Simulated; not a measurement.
# ZnCdSe2: properties of a relaxed candidate, part 2 of 2

Aim: for this structure of ZnCdSe2, see whether it has a gap, which orbitals make up the states near it and how charge is shared, tighten the relaxation, compute its phonons and see how the gap depends on the functional.

DFT PBE, scalar-relativistic, plane waves, PAW.

## (3) A stricter relaxation, on the response runs' mesh and smearing

input.yaml

```yaml
crystal:
  lattice:
    - [4.2045038579, 0.0, 0.0]
    - [-2.1022519289, 3.6412071512, 0.0]
    - [0.0, 0.0, 6.9455782058]
  atoms:
    - { symbol: Zn, position: [0.0, 0.0, 0.000490004] }
    - { symbol: Cd, position: [0.6666666667, 0.3333333333, 0.4944758814] }
    - { symbol: Se, position: [0.6666666667, 0.3333333333, 0.109595648] }
    - { symbol: Se, position: [0.0, 0.0, 0.6434384566] }
basis:
  ecutwfc: 420
kpoints:
  mp_grid: { grid: [6, 6, 4] }
hamiltonian:
  xc: pbe
scf:
  occupations: { method: fixed }
output:
  forces: true
  stress: true
  eigenvalues: true
  write_density: true
  write_potential: true
  elf: true
  volumetric_format: npy
relax:
  adjacent_minimum: "off"
  f_tol: 0.001
  max_steps: 60
  cell: { stress_tol: 0.01 }
```

Command:

```sh
> dft run input.yaml --threads 1 --pin off --max-ram 2560MiB --backend cpu --events-out ev --progress --plain --runs-dir out
```

The log of the run, cut to the lines that bear on the results:

```text
Warning: RAYON_NUM_THREADS=1 ignored (pool sized by the plan → 1); use --threads N
[...]
Pseudopotentials: kind: paw
Pseudopotential: Zn, paw, valence charge 12, recommended cutoff 420 eV (normal), Zn.paw
Pseudopotential: Cd, paw, valence charge 20, recommended cutoff 420 eV (normal), Cd.paw
Pseudopotential: Se, paw, valence charge 16, recommended cutoff 420 eV (normal), Se.paw
Functional definition: PBE
[...]
Crystal: 4 atoms, lattice volume = 106.333 Å³
Basis set: ecut = 420 eV, 2057 PW (Γ), exchange–correlation on 60×60×96 points (8 copies of the dense FFT grid, shifted against one another)
Bands: 39, of which v1, the nominal top of the filled ones, is band 32 counted from 1 (31 counted from 0)
Symmetry: 6 space group operations
Space group: P3m1 (ITA 156), of the structure as read, at distance tolerance 4.7e-5 Å
k-points: 24 of 144 (time reversal used)
[...]
       -0.001568      -0.000000       0.000000
       -0.000000      -0.001568       0.000000
        0.000000       0.000000       0.003465
  P = ⅓ Tr σ = 0.0001 GPa (0.001 kbar)
--- Band table (eV; the first three rows and the last of 24) ---
[...]
--- Relaxed structure (2 steps of the walk, 2 accepted, 1 SCFs on fresh bases) ---
  F+E_penalty+E_count = -22514.21802004 eV   max|allowed force component| = 9.640e-4 eV/Å   (the final SCF, on the basis selected at the relaxed cell)
  cell:  # Å, volume = 106.3309 Å³
    - [4.204464243607393, -2.886717742893632e-11, 1.571511892781001e-21]
    - [-2.102232121778696, 3.64117284428176, -3.143023785578236e-21]
    - [2.596039656883319e-21, -4.496472584277414e-21, 6.9455626448435455]
  atoms:
    - { symbol: Zn, position: [-2.7755575615628914e-17, 3.772603605138511e-21, 0.0005256325315098436] }
    - { symbol: Cd, position: [0.6666666666666666, 0.3333333333333332, 0.49445890665924563] }
    - { symbol: Se, position: [0.6666666666666666, 0.3333333333333332, 0.10957907812323502] }
    - { symbol: Se, position: [-2.775557561562891e-17, -2.2065971008012e-22, 0.6434363726860094] }
```

Wall time 21 s (1 thread of Intel Xeon at 2.70GHz, shared host); peak memory 0.43 GiB.

Step by step:

| step | energy from step 1 (eV/cell) | largest force component (eV/Å) | pressure (GPa) | volume (Å³) |
| --- | --- | --- | --- | --- |
| 1 | 0.0000 | 0.0027 | 0.00 | 106.33 |
| 2 | 0.0000 | 0.0010 | 0.00 | 106.33 |
| 3 | 0.0000 | 0.0010 | 0.00 | 106.33 |

Step 1 is the start. Step 3 repeats the geometry before it on a plane-wave basis chosen anew for that cell, so its energy need not be comparable with the rows above.

|  | before | after | change |
| --- | --- | --- | --- |
| a (Å) | 4.205 | 4.204 | 0.0 % |
| b (Å) | 4.205 | 4.204 | 0.0 % |
| c (Å) | 6.946 | 6.946 | 0.0 % |
| volume (Å³/atom) | 26.58 | 26.58 | 0.0 % |
| shortest distance (Å) | 2.480 | 2.480 | 0.0 % |
| space group (0.01 Å) | P3m1 | P3m1 | same |

The run keeps the 6 symmetry operations of the start, so it could not have lowered the symmetry.

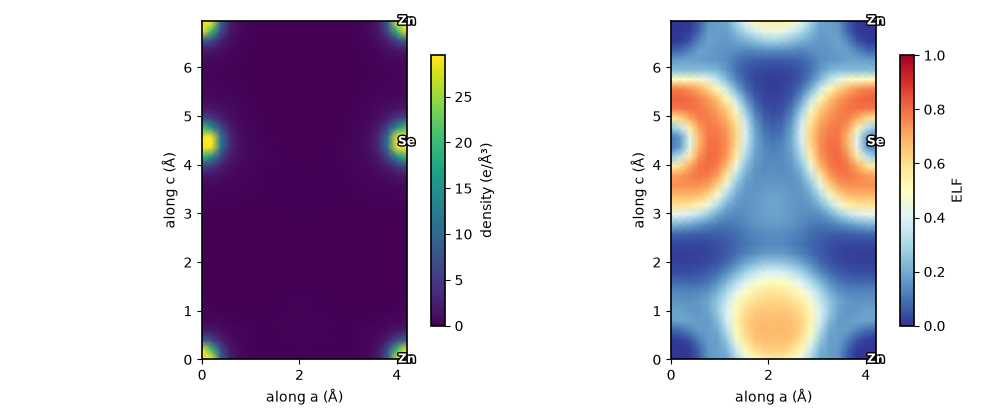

Density (left) and ELF (right) in a lattice plane of the grid's cell (edges 4.20 and 6.95 Å, at 0.000 of the third edge), which holds Zn and Se. Only atoms in the plane are labelled; the density scale stops at 29.52 e/Å³. Both are smooth fields of the valence electrons: close to the nuclei they are not physical.

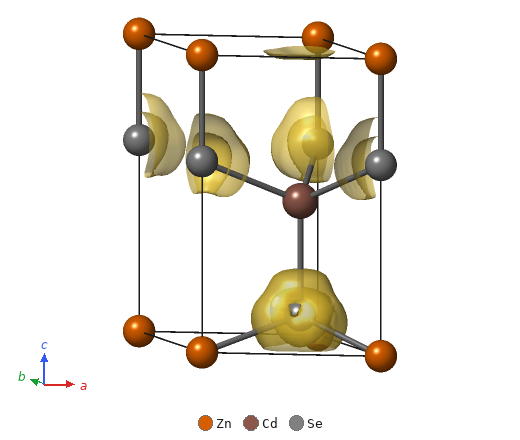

Surface of ELF = 0.76, drawn in one cell.

The highest ELF values outside the cores: 0.83 in the shell around Se, 0.9 Å from Se; 0.82 on the Se–Cd line, 0.9 Å from Se; 0.82 on the Se–Zn line, 0.9 Å from Se.

## (4) Phonons at the zone centre

input.yaml

```yaml
crystal:
  lattice:
    - [4.2044642436, 0.0, 0.0]
    - [-2.1022321218, 3.6411728443, 0.0]
    - [0.0, 0.0, 6.9455626448]
  atoms:
    - { symbol: Zn, position: [0.0, 0.0, 0.0005256325] }
    - { symbol: Cd, position: [0.6666666667, 0.3333333333, 0.4944589067] }
    - { symbol: Se, position: [0.6666666667, 0.3333333333, 0.1095790781] }
    - { symbol: Se, position: [0.0, 0.0, 0.6434363727] }
basis:
  ecutwfc: 420
kpoints:
  mp_grid: { grid: [6, 6, 4] }
hamiltonian:
  xc: pbe
scf:
  occupations: { method: fixed }
output:
  eigenvalues: true
phonons:
  method: dfpt
  dielectric: true
  rigid_motions: translations
  eigenvectors: true
```

Command:

```sh
> dft run input.yaml --threads 1 --pin off --max-ram 2560MiB --backend cpu --events-out ev --progress --plain --runs-dir out
```

The log of the run:

```text
Warning: RAYON_NUM_THREADS=1 ignored (pool sized by the plan → 1); use --threads N
[... 10 set-up lines as earlier in the session ...]
Crystal: 4 atoms, lattice volume = 106.331 Å³
Basis set: ecut = 420 eV, 2057 PW (Γ), exchange–correlation on 60×60×96 points (8 copies of the dense FFT grid, shifted against one another)
Bands: 39, of which v1, the nominal top of the filled ones, is band 32 counted from 1 (31 counted from 0)
[... 1 set-up line as earlier in the session ...]
k-points: 47 of 144 (irreducible under 2 space group operations, time reversal used)
[... 10 set-up lines as earlier in the session ...]
SCF iter   1: F=—  HF=-22514.217104 eV  |F-HF|=—  |Δ(HF+E_count)|=         —  Δρ=8.26e-4  dr2=1.46e-3  ethr=1.77e-3  ⟨swp⟩=5.0  Hψ=5805  notcnv=0  defer=233
preconditioner: auto → Resta (q_TF=auto, 2.507 Å⁻¹)  ε∞=4.6  [insulator: Δε(μ)=0.615 eV  Ē_g=11.443 eV  n_scr=34 (ndim 8)  ℏωp=21.6 eV  f_vac=0.173  ε∞_Penn≈4.6]
SCF iter   2: F=—  HF=-22514.217959 eV  |F-HF|=—  |Δ(HF+E_count)|=   8.55e-4  Δρ=4.98e-4  dr2=4.42e-4  ethr=2.28e-6  ⟨swp⟩=2.0  Hψ=3357  notcnv=0  defer=235
SCF iter   3: F=—  HF=-22514.218029 eV  |F-HF|=—  |Δ(HF+E_count)|=   6.98e-5  Δρ=3.26e-4  dr2=8.39e-5  ethr=6.90e-7  ⟨swp⟩=2.0  Hψ=2672  notcnv=0  defer=235
SCF iter   4: F=—  HF=-22514.218014 eV  |F-HF|=—  |Δ(HF+E_count)|=   1.57e-5  Δρ=1.19e-4  dr2=1.84e-5  ethr=1.31e-7  ⟨swp⟩=2.0  Hψ=2248  notcnv=0  defer=145
SCF iter   5: F=—  HF=-22514.218018 eV  |F-HF|=—  |Δ(HF+E_count)|=   4.35e-6  Δρ=5.62e-5  dr2=5.98e-6  ethr=2.87e-8  ⟨swp⟩=2.0  Hψ=2211  notcnv=0  defer=101
SCF iter   6: F=—  HF=-22514.218019 eV  |F-HF|=—  |Δ(HF+E_count)|=   1.28e-6  Δρ=2.47e-5  dr2=7.88e-7  ethr=9.34e-9  ⟨swp⟩=2.0  Hψ=2578  notcnv=0  defer=101
SCF iter   7: F=—  HF=-22514.218020 eV  |F-HF|=—  |Δ(HF+E_count)|=   6.59e-7  Δρ=7.59e-6  dr2=7.53e-8  ethr=1.23e-9  ⟨swp⟩=2.0  Hψ=3190  notcnv=0  defer=101
SCF iter   8: F=—  HF=-22514.218020 eV  |F-HF|=—  |Δ(HF+E_count)|=   1.53e-7  Δρ=2.59e-6  dr2=8.65e-9  ethr=1.18e-10  ⟨swp⟩=2.0  Hψ=3048  notcnv=0  defer=101
SCF iter   9: F=—  HF=-22514.218020 eV  |F-HF|=—  |Δ(HF+E_count)|=   1.27e-8  Δρ=8.54e-7  dr2=1.07e-9  ethr=1.35e-11  ⟨swp⟩=2.0  Hψ=3046  notcnv=0  defer=101
SCF iter  10: F=—  HF=-22514.218020 eV  |F-HF|=—  |Δ(HF+E_count)|=   2.50e-9  Δρ=3.29e-7  dr2=1.58e-10  ethr=1.67e-12  ⟨swp⟩=2.0  Hψ=3048  notcnv=0  defer=101
SCF iter  11: F=-22514.218020 eV  HF=-22514.218020 eV  |F-HF|=3.64e-11  |Δ(HF+E_count)|=  2.40e-10  Δρ=1.34e-7  dr2=2.88e-11  ethr=1.00e-12  ⟨swp⟩=11.4  Hψ=11042  notcnv=0
SCF 1 converged in 11 iterations: F = -22514.218020 eV  dr2 = 2.88e-11
DFPT response loops at Γ: preconditioner auto → none (the input reference at scf.mixing.eps_inf says where Resta's filter doesn't serve); β = 0.50; Broyden in place of MSR1
```

Run time: 2.3 min. Hardware: 1 thread of Intel Xeon at 2.70GHz, shared host.

Time ran out before the run ended; nothing from it is used below.

## (5) The same geometry with PBEsol

input.yaml

```yaml
crystal:
  lattice:
    - [4.2045038579, 0.0, 0.0]
    - [-2.1022519289, 3.6412071512, 0.0]
    - [0.0, 0.0, 6.9455782058]
  atoms:
    - { symbol: Zn, position: [0.0, 0.0, 0.000490004] }
    - { symbol: Cd, position: [0.6666666667, 0.3333333333, 0.4944758814] }
    - { symbol: Se, position: [0.6666666667, 0.3333333333, 0.109595648] }
    - { symbol: Se, position: [0.0, 0.0, 0.6434384566] }
basis:
  ecutwfc: 420
kpoints:
  mp_grid: { grid: [6, 6, 4] }
  band_path:
    path:
      - [[0.0, 0.0, 0.0], [0.5, 0.0, 0.0], [0.33333333, 0.33333333, 0.0], [0.0, 0.0, 0.0], [0.0, 0.0, 0.5], [0.5, 0.0, 0.5], [0.33333333, 0.33333333, 0.5], [0.0, 0.0, 0.5]]
      - [[0.5, 0.0, 0.5], [0.5, 0.0, 0.0]]
      - [[0.33333333, 0.33333333, 0.5], [0.33333333, 0.33333333, 0.0]]
    npoints: 14
hamiltonian:
  xc: pbesol
scf:
  occupations: { method: gaussian, width: 0.02 }
  n_extra_bands: 10
output:
  forces: true
  stress: true
  eigenvalues: true
  populations: true
  dos: { projected: true, de: 0.02, nscf_kmesh: { grid: [9, 9, 6] } }
  bader: true
```

Command:

```sh
> dft run input.yaml --threads 1 --pin off --max-ram 2560MiB --backend cpu --events-out ev --progress --plain --runs-dir out
```

The log of the run:

```text
Warning: RAYON_NUM_THREADS=1 ignored (pool sized by the plan → 1); use --threads N
scf.n_extra_bands = 10 over 32 filled bands (N_el = 64.0): the run solves 42 bands
[... 5 set-up lines as earlier in the session ...]
Functional definition: PBEsol
  exchange = pbesol_x
  correlation = pbesol_c
Crystal: 4 atoms, lattice volume = 106.333 Å³
Basis set: ecut = 420 eV, 2057 PW (Γ), exchange–correlation on 60×60×96 points (8 copies of the dense FFT grid, shifted against one another)
Bands: 42, of which v1, the nominal top of the filled ones, is band 32 counted from 1 (31 counted from 0)
[... 2 set-up lines as earlier in the session ...]
k-points: 24 of 144 (time reversal used)
[... 4 set-up lines as earlier in the session ...]
PAW frozen core: Zn, regenerated for the run's functional, and the local potential with it (the file was generated under x = pbe(κ = 0.804, μ = 0.2195149727645171), c = pbe(β = 0.06672455060314922))
PAW frozen core: Cd, regenerated for the run's functional, and the local potential with it (the file was generated under x = pbe(κ = 0.804, μ = 0.2195149727645171), c = pbe(β = 0.06672455060314922))
PAW frozen core: Se, regenerated for the run's functional, and the local potential with it (the file was generated under x = pbe(κ = 0.804, μ = 0.2195149727645171), c = pbe(β = 0.06672455060314922))
[... 5 set-up lines as earlier in the session ...]
Functional: x = pbesol(κ = 0.804, μ = 0.12345679012345678), c = pbesol(β = 0.046)
SCF iter   1: F=—  HF=-22315.703213 eV  |F-HF|=—  |Δ(HF+E_count)|=         —  Δρ=3.77e-3  dr2=1.80e-2  ethr=1.77e-3  ⟨swp⟩=6.2  Hψ=3968  notcnv=0  defer=2
preconditioner: auto → Resta (q_TF=auto, 2.507 Å⁻¹)  ε∞=4.0  [insulator: Δε(μ)=0.474 eV  Ē_g=12.455 eV  σ=0.020 eV  W_gap=1.00  n_scr=34 (ndim 8)  ℏωp=21.6 eV  f_vac=0.173  D(μ)=0.00/eV (n_scr^D=0)  ε∞_Penn≈4.0]
SCF iter   2: F=—  HF=-22315.698617 eV  |F-HF|=—  |Δ(HF+E_count)|=   4.60e-3  Δρ=1.42e-3  dr2=3.54e-3  ethr=2.81e-5  ⟨swp⟩=2.2  Hψ=1760  notcnv=0  defer=77
SCF iter   3: F=—  HF=-22315.698094 eV  |F-HF|=—  |Δ(HF+E_count)|=   5.23e-4  Δρ=7.97e-4  dr2=6.62e-4  ethr=5.53e-6  ⟨swp⟩=2.0  Hψ=1371  notcnv=0  defer=77
SCF iter   4: F=—  HF=-22315.698070 eV  |F-HF|=—  |Δ(HF+E_count)|=   2.35e-5  Δρ=3.52e-4  dr2=1.24e-4  ethr=1.03e-6  ⟨swp⟩=2.0  Hψ=1195  notcnv=0  defer=77
SCF iter   5: F=—  HF=-22315.698105 eV  |F-HF|=—  |Δ(HF+E_count)|=   3.51e-5  Δρ=1.37e-4  dr2=2.89e-5  ethr=1.94e-7  ⟨swp⟩=2.0  Hψ=1195  notcnv=0  defer=77
SCF iter   6: F=—  HF=-22315.698149 eV  |F-HF|=—  |Δ(HF+E_count)|=   4.34e-5  Δρ=3.60e-5  dr2=1.63e-6  ethr=4.52e-8  ⟨swp⟩=2.0  Hψ=1342  notcnv=0  defer=77
SCF iter   7: F=—  HF=-22315.698152 eV  |F-HF|=—  |Δ(HF+E_count)|=   3.08e-6  Δρ=1.68e-5  dr2=3.09e-7  ethr=2.54e-9  ⟨swp⟩=2.0  Hψ=1652  notcnv=0  defer=77
SCF iter   8: F=-22315.698152 eV  HF=-22315.698152 eV  |F-HF|=6.30e-8  |Δ(HF+E_count)|=   1.91e-7  Δρ=4.48e-6  dr2=2.62e-8  ethr=1.56e-10  ⟨swp⟩=8.8  Hψ=4941  notcnv=0
SCF 1 converged in 8 iterations: F = -22315.698152 eV  dr2 = 2.62e-8
NSCF: frozen V_eff on 129 k-points
NSCF: frozen V_eff on 62 k-points
```

Wall time 50 s (1 thread of Intel Xeon at 2.70GHz, shared host).

Time ran out before the run ended; nothing from it is used below.

## (6) What came out

The summary covers parts 1 to 2.

| quantity | value |
| --- | --- |
| gap | 0.63 eV, direct on the path |
| Bader charges | Zn +0.76, Cd +0.71, Se -0.75 to -0.73 e |

The gap is 0.63 eV, with the valence top at Γ and the conduction bottom at Γ on the path. Of the projected weight, the top eV of the valence band is Se 4p (94 %), and the lowest eV of the conduction band Zn 4s (38 %) and Se 4p (24 %). Bader charges of up to 0.8 e point to polar bonding.
